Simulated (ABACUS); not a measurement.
Run report: BaF₂, band-structure run (part 2 of 2)

The same run, continued: BaF₂ (Fm-3m, 3 atoms in the cell); Kohn-Sham DFT of a periodic cell, PBEsol, PseudoDojo NC SR 0.5 PBE standard, no spin polarisation (ABACUS 3.10.1); cutoff 1142.88 eV, fermi-dirac of 0.05 eV. The structure derives from an entry of the Crystallography Open Database. It belongs to a series of runs on one base structure; here: bands on the converged density.

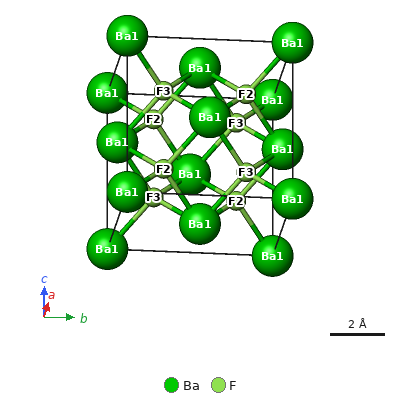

Fig. 1: The structure as given in the input (ball-and-stick view of the cell 4 times as large as that of the calculation, set on its symmetry axes, seen at an oblique angle; atoms are numbered from 1 in the order of the input).

Output, continued:
```
 Density error is 0.00000000000
                          Error Threshold = 1.00000000000e-07
----------------------------------------------------------
     Energy           Rydberg                 eV
----------------------------------------------------------
 E_KohnSham     -154.6751283855      -2104.4630849244
 E_KS(sigma->0) -154.6751283855      -2104.4630849244
 E_Harris       -154.6751283855      -2104.4630849244
 E_band         -7.4778702070        -101.7416437199
 E_one_elec     -55.5534543120       -755.8435222261
 E_Hartree      41.6141933347        566.1901470257
 E_xc           -34.9756538084       -475.8681830693
 E_Ewald        -105.7602135998      -1438.9415266547
 E_entropy(-TS) 0.0000000000         0.0000000000
 E_descf        0.0000000000         0.0000000000
 E_exx          0.0000000000         0.0000000000
 E_Fermi        0.5454285000         7.4209354515
----------------------------------------------------------

 charge density convergence is achieved
 final etot is -2104.4630849 eV
 EFERMI = 7.4209354515 eV

 STATE ENERGY(eV) AND OCCUPATIONS    NSPIN == 1
 1/26 kpoint (Cartesian) = 0.0000 0.0000 0.0000 (5209 pws)
       1       -19.7920      0.0196078
       2       -15.7759      0.0196078
       3       -15.7021      0.0196078
       4       -4.65423      0.0196078
       5       -4.65423      0.0196078
       6       -4.65423      0.0196078
       7        1.57736      0.0196078
       8        1.57736      0.0196078
       9        1.57736      0.0196078
      10        2.99057      0.0196078
      11        2.99057      0.0196078
      12        2.99057      0.0196078
      13        9.79142    5.04293e-23
      14        12.2856    1.09156e-44
      15        12.2856    1.09156e-44
      16        14.4858    8.46393e-64
      17        14.4858    8.46393e-64
      18        14.4858    8.46393e-64
      19        15.7039    2.22702e-74
      20        15.7039    2.22702e-74
      21        15.7039    2.22700e-74
      22        16.4121    1.57221e-80

 2/26 kpoint (Cartesian) = -0.016129 0.0000 0.0000 (5157 pws)
       1       -19.7851      0.0196078
       2       -15.7789      0.0196078
       3       -15.7110      0.0196078
       4       -4.66528      0.0196078
       5       -4.66528      0.0196078
       6       -4.65081      0.0196078
       7        1.59674      0.0196078
       8        1.59674      0.0196078
       9        1.60571      0.0196078
      10        2.94705      0.0196078
      11        2.99516      0.0196078
      12        2.99516      0.0196078
      13        9.87163    1.01373e-23
      14        12.2530    2.09717e-44
      15        12.3102    6.68399e-45
      16        14.4228    2.98239e-63
      17        14.4947    7.08828e-64
      18        14.4947    7.08828e-64
      19        15.7069    2.09448e-74
      20        15.7069    2.09448e-74
      21        15.7160    1.74860e-74
      22        16.4238    1.24235e-80

 3/26 kpoint (Cartesian) = -0.032258 0.0000 0.0000 (5173 pws)
       1       -19.7650      0.0196078
       2       -15.7878      0.0196078
       3       -15.7371      0.0196078
       4       -4.69703      0.0196078
       5       -4.69703      0.0196078
       6       -4.64074      0.0196078
       7        1.65352      0.0196078
       8        1.65352      0.0196078
       9        1.68898      0.0196078
      10        2.82430      0.0196078
      11        3.00756      0.0196078
      12        3.00756      0.0196078
      13        10.1018    1.01663e-25
      14        12.1610    1.32107e-43
      15        12.3831    1.55417e-45
      16        14.2435    1.07662e-61
      17        14.5213    4.16131e-64
      18        14.5213    4.16131e-64
      19        15.7143    1.80948e-74
      20        15.7143    1.80948e-74
      21        15.7553    7.96347e-75
      22        16.3998    2.00894e-80

 4/26 kpoint (Cartesian) = -0.048386 0.0000 0.0000 (5205 pws)
       1       -19.7332      0.0196078
       2       -15.8015      0.0196078
       3       -15.7783      0.0196078
       4       -4.74560      0.0196078
       5       -4.74560      0.0196078
       6       -4.62463      0.0196078
       7        1.74385      0.0196078
       8        1.74385      0.0196078
       9        1.82173      0.0196078
      10        2.64243      0.0196078
      11        3.02383      0.0196078
      12        3.02383      0.0196078
      13        10.4446    1.07023e-28
      14        12.0393    1.50587e-42
      15        12.5025    1.42710e-46
      16        13.9716    2.47742e-59
      17        14.5657    1.71247e-64
      18        14.5657    1.71247e-64
      19        15.7205    1.59652e-74
      20        15.7205    1.59652e-74
      21        15.8256    1.95036e-75
      22        16.3311    7.94023e-80

 5/26 kpoint (Cartesian) = -0.064515 0.0000 0.0000 (5237 pws)
       1       -19.6922      0.0196078
       2       -15.8310      0.0196078
       3       -15.8187      0.0196078
       4       -4.80536      0.0196078
       5       -4.80536      0.0196078
       6       -4.60356      0.0196078
       7        1.86200      0.0196078
       8        1.86200      0.0196078
       9        1.99478      0.0196078
      10        2.42697      0.0196078
      11        3.03808      0.0196078
      12        3.03808      0.0196078
      13        10.7955    9.57434e-32
      14        11.9927    3.82129e-42
      15        12.6648    5.55654e-48
      16        13.6365    2.01799e-56
      17        14.6274    4.98886e-65
      18        14.6274    4.98886e-65
      19        15.7184    1.66537e-74
      20        15.7184    1.66537e-74
      21        15.9225    2.81237e-76
      22        16.2321    5.74830e-79

 6/26 kpoint (Cartesian) = -0.080644 0.0000 0.0000 (5201 pws)
       1       -19.6455      0.0196078
       2       -15.8907      0.0196078
       3       -15.8376      0.0196078
       4       -4.86985      0.0196078
       5       -4.86985      0.0196078
       6       -4.57920      0.0196078
       7        2.00106      0.0196078
       8        2.00106      0.0196078
       9        2.19503      0.0196078
      10        2.20288      0.0196078
      11        3.04333      0.0196078
      12        3.04333      0.0196078
      13        10.9258    7.07111e-33
      14        12.2605    1.80670e-44
      15        12.8643    1.02767e-49
      16        13.2692    3.12417e-53
      17        14.7047    1.06245e-65
      18        14.7047    1.06245e-65
      19        15.7014    2.33947e-74
      20        15.7014    2.33945e-74
      21        16.0315    3.17726e-77
      22        16.1017    7.81009e-78

[... levels at 20 further k points ...]

 --------------------------------------------
 !FINAL_ETOT_IS -2104.463084924355 eV
 --------------------------------------------

 Output bands in file: OUT.BaF2/BANDS_1.dat
```

Standard output:
```
ABACUS v3.10.1

               Atomic-orbital Based Ab-initio Computation at UStc

 dft_functional readin is: pbesol
 dft_functional in pseudopot file is: PBE
 Please make sure this is what you need
 dft_functional readin is: pbesol
 dft_functional in pseudopot file is: PBE
 Please make sure this is what you need

%%%%%%%%%%%%%%%%%%%%%%%%%%%%%%%%%%%%%%%%%%%%%%%%%%%%%%%%%%%%%%%%%%%%%%%%%%%%%%%%%%%%%%%%%%%%%%%%%%%%%%%%%
 Warning: the number of valence electrons in pseudopotential > 2 for Ba: [Xe] 6s2
 Pseudopotentials with additional electrons can yield (more) accurate outcomes, but may be less efficient.
 If you're confident that your chosen pseudopotential is appropriate, you can safely ignore this warning.
%%%%%%%%%%%%%%%%%%%%%%%%%%%%%%%%%%%%%%%%%%%%%%%%%%%%%%%%%%%%%%%%%%%%%%%%%%%%%%%%%%%%%%%%%%%%%%%%%%%%%%%%%

 UNIFORM GRID DIM        : 50 * 50 * 50
 UNIFORM GRID DIM(BIG)   : 50 * 50 * 50
 ---------------------------------------------------------
 ---------------------------------------------------------
 SPIN    KPOINTS         PROCESSORS  THREADS
 1       102             4           4
 ---------------------------------------------------------
 Use plane wave basis
 ---------------------------------------------------------
 ELEMENT NATOM       XC
 Ba      1
 F       2
 ---------------------------------------------------------
 Initial plane wave basis and FFT box
 ---------------------------------------------------------
 -------------------------------------------
 NONSELF-CONSISTENT :
 -------------------------------------------
 START CHARGE      : file
 ITER       ETOT/eV          EDIFF/eV         DRHO
 DA1     -2.10446308e+03   0.00000000e+00   0.0000e+00
```

The run was set up as follows.

The input:
```
INPUT_PARAMETERS
suffix              BaF2
calculation         nscf
basis_type          pw
pseudo_dir          ./
symmetry            -1
dft_functional      pbesol
ecutwfc             84.0
pseudo_rcut         10
nspin               1
nbands              22
ks_solver           dav
smearing_method     fd
smearing_sigma      0.00367493
scf_thr             1e-08
scf_nmax            100
mixing_type         broyden
mixing_beta         0.7
init_chg            file
pw_diag_thr         1e-07
out_band            1
kpar                4
```

File STRU:
```
ATOMIC_SPECIES
Ba 137.3270 Ba.upf
F 18.9984 F.upf

LATTICE_CONSTANT
1.8897261246

LATTICE_VECTORS
-3.1000500000 0.0000000000 3.1000500000
0.0000000000 3.1000500000 3.1000500000
-3.1000500000 3.1000500000 0.0000000000

ATOMIC_POSITIONS
Direct

Ba
0.0
1
0.0000000000 0.0000000000 0.0000000000 1 1 1

F
0.0
2
0.2500000000 0.2500000000 0.2500000000 1 1 1
0.7500000000 0.7500000000 0.7500000000 1 1 1
```

File KPT:
```
K_POINTS
12
Line
0.00000000 0.00000000 0.00000000 10 // G
0.50000000 0.00000000 0.50000000 10 // X
0.50000000 0.25000000 0.75000000 10 // W
0.37500000 0.37500000 0.75000000 10 // K
0.00000000 0.00000000 0.00000000 10 // G
0.50000000 0.50000000 0.50000000 10 // L
0.62500000 0.25000000 0.62500000 10 // U
0.50000000 0.25000000 0.75000000 10 // W
0.50000000 0.50000000 0.50000000 10 // L
0.37500000 0.37500000 0.75000000 1 // K
0.62500000 0.25000000 0.62500000 10 // U
0.50000000 0.00000000 0.50000000 1 // X
```

Command:
```bash
OMP_NUM_THREADS=1 mpirun -np 4 abacus > log
```

Summary:

- outcome: converged
- space group (tolerance 0.01 Å): Fm-3m (225)
- electrons treated: 24
- Fermi energy of the self-consistent step: 7.411 eV
- gap on the band path: 6.70 eV
- hardware: 4 threads of AMD EPYC (Zen 5), 16 GiB of memory available, shared host
